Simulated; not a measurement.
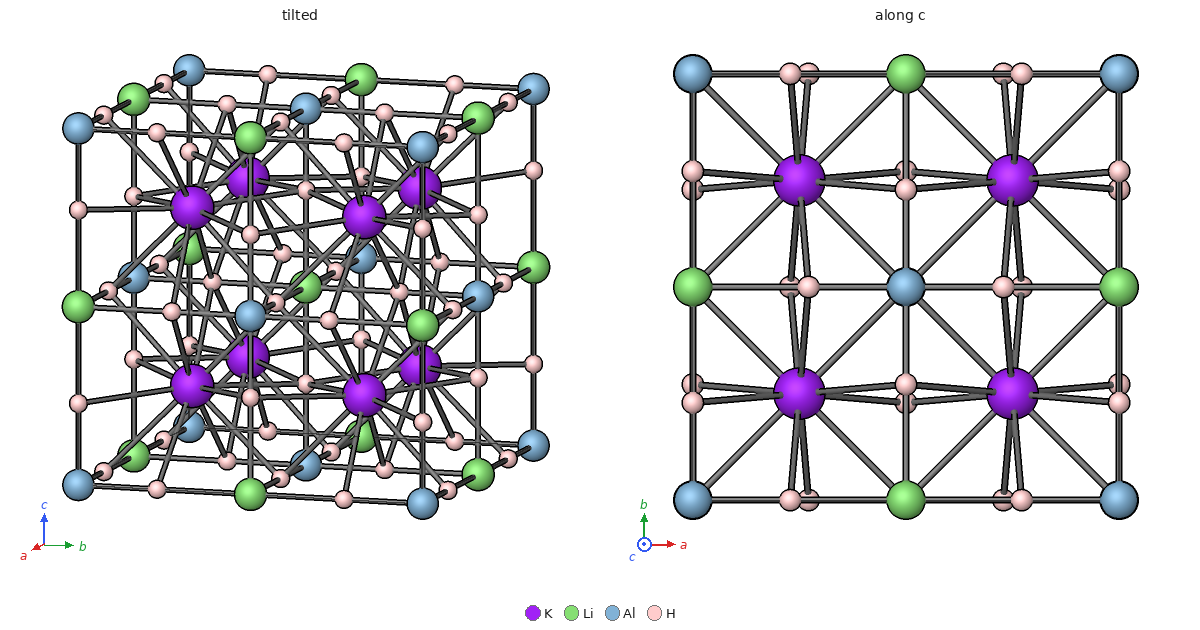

Drawn in the ball-and-stick manner and seen slightly off an axis and along the c axis. The wireframe shows the conventional unit cell. Cell: a = 7.83 Å, b = 7.83 Å, c = 7.83 Å, α = 90.00°, β = 90.00°, γ = 90.00°.

Origin of the cell: a structure listed in the Materials Project. Earlier steps of the study may have refined or changed the cell and positions. It went into a calculation with the program.

### Describe the crystal.

Chemical formula K2LiAlH6. The structure has Fm-3m (No. 225) symmetry and a face-centred cubic lattice. The prototype is double perovskite (elpasolite, K₂NaAlF₆ type). The cell comprises 4 formula units: 8 K, 4 Li, 4 Al, 24 H. Numbers of contacts at bonding distance: K 12, Li 6, Al 6 and H 6.

The calculation: unnamed code, DFT r2SCAN, scalar-relativistic, plane waves, PAW, with a 500 eV plane-wave basis, k-points about 0.23 Å⁻¹ apart, Gaussian smearing of 0.02 eV, no spin polarisation.

### Does it come out as a metal, or with a gap?

An insulator at this level, with a gap of 3.00 eV, indirect.

### List the Bader charges.

K +0.79 e; Li +0.89 e; Al +2.32 e; H -0.80 e.

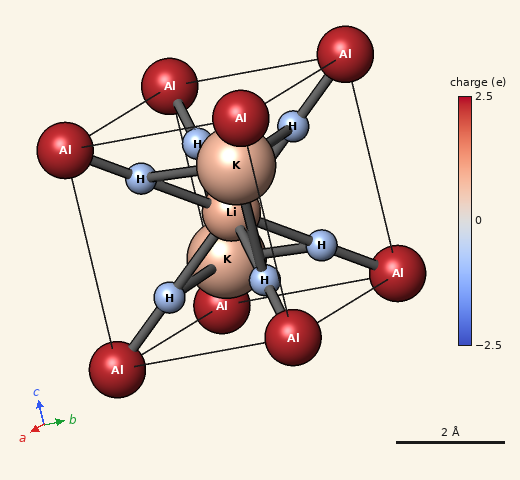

The atoms coloured by those charges. The run's cell of 10 atoms is drawn, so axes and origin can differ from the first picture.

### Do the forces and the stress vanish for this geometry?

No. The largest force is 0.09 eV/Å, on H. The pressure is -0.9 GPa, so the cell would contract.

Timing: the r2SCAN single point behind this (10 atoms in its input) took 42 s (wall time) on 2 threads of Arm Neoverse V2, with a peak memory of 0.79 GiB. Command: `dft run input.yaml --threads 2 --pin off --max-ram 5120MiB --backend cpu --events-out ev --progress --plain --runs-dir out`. The host was shared with other jobs. The program was a development build.
